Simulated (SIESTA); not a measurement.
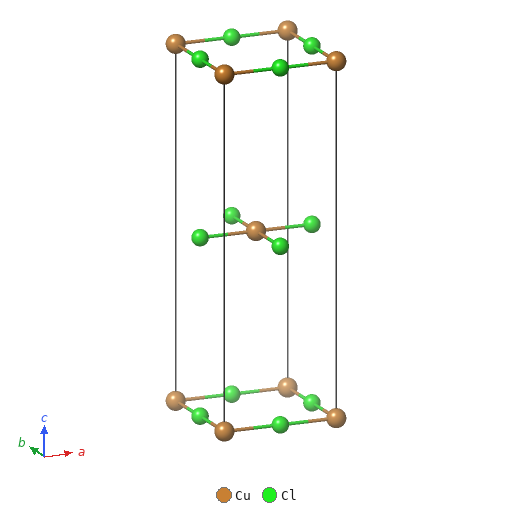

System: CuCl₂, space group I4/mmm (No. 139). The picture shows the conventional cell.

Starting cell:
```cif
data_structure
_symmetry_space_group_name_H-M 'P 1'
_symmetry_Int_Tables_number 1
_cell_length_a 7.5649
_cell_length_b 7.5649
_cell_length_c 7.5649
_cell_angle_alpha 145.317
_cell_angle_beta 145.317
_cell_angle_gamma 49.863
_cell_volume 139.51
loop_
_atom_site_label
_atom_site_type_symbol
_atom_site_fract_x
_atom_site_fract_y
_atom_site_fract_z
_atom_site_occupancy
Cu1 Cu 0.00000 0.00000 0.00000 1
Cl1 Cl 0.00000 0.50000 0.50000 1
Cl2 Cl 0.50000 0.00000 0.50000 1
```

How it was computed, with SIESTA 5.4.2: DFT in numerical atomic orbitals with pseudopotentials, no spin polarisation; energies at scaled volumes of the given cell, shape and fractions fixed, counted from the fit's minimum, third-order Birch-Murnaghan fit. Level: LDA.

```csv
setting,value
k mesh,8×8×8
occupations,Fermi–Dirac
smearing width,0.05 eV
potentials,"PseudoDojo 0.4 standard, converted to PSML, two zetas on semicore shells"
program settings,"basis DZP, mesh cutoff 800 Ry"
```

Describe the result: the energy and pressure against volume. The volume takes the values 43.71, 44.64, 45.57, 46.50, 47.43, 48.36, 49.29 Å³/atom.

A third-order Birch–Murnaghan fit gives V0 = 44.17 Å³/atom, B0 = 28.7 GPa and B′ = 5.0. The energy rises from 0.43 meV/atom at volume 43.71 Å³/atom to 42.75 meV/atom at 49.29 Å³/atom. The pressure falls from 0.31 GPa at volume 43.71 Å³/atom to −2.39 GPa at 49.29 Å³/atom, and changes sign near 44.19 Å³/atom.

| volume (Å³/atom) | energy (meV/atom) | pressure (GPa) |
| --- | --- | --- |
| 43.71 | 0.43 | 0.31 |
| 44.64 | 0.44 | −0.30 |
| 45.57 | 3.76 | −0.83 |
| 46.50 | 9.96 | −1.30 |
| 47.43 | 18.73 | −1.71 |
| 48.36 | 29.75 | −2.07 |
| 49.29 | 42.75 | −2.39 |

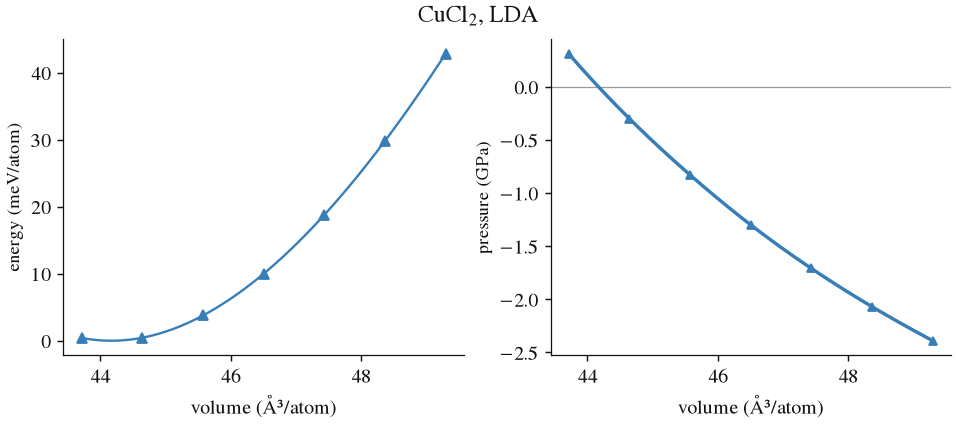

Limits of the calculation: mulliken charges mean little with such far-reaching orbitals; short basis over semicore shells; the atomic fractions, and in a volume scan the shape, are frozen while scaling, which makes layered, chain and framework solids too stiff.

A run of the LDA equation of state behind this (3 atoms in its input) took 12 min of wall time on one thread of Intel Xeon at 2.5 GHz (Skylake/Cascade Lake). The host was shared with other jobs, which can slow a run.
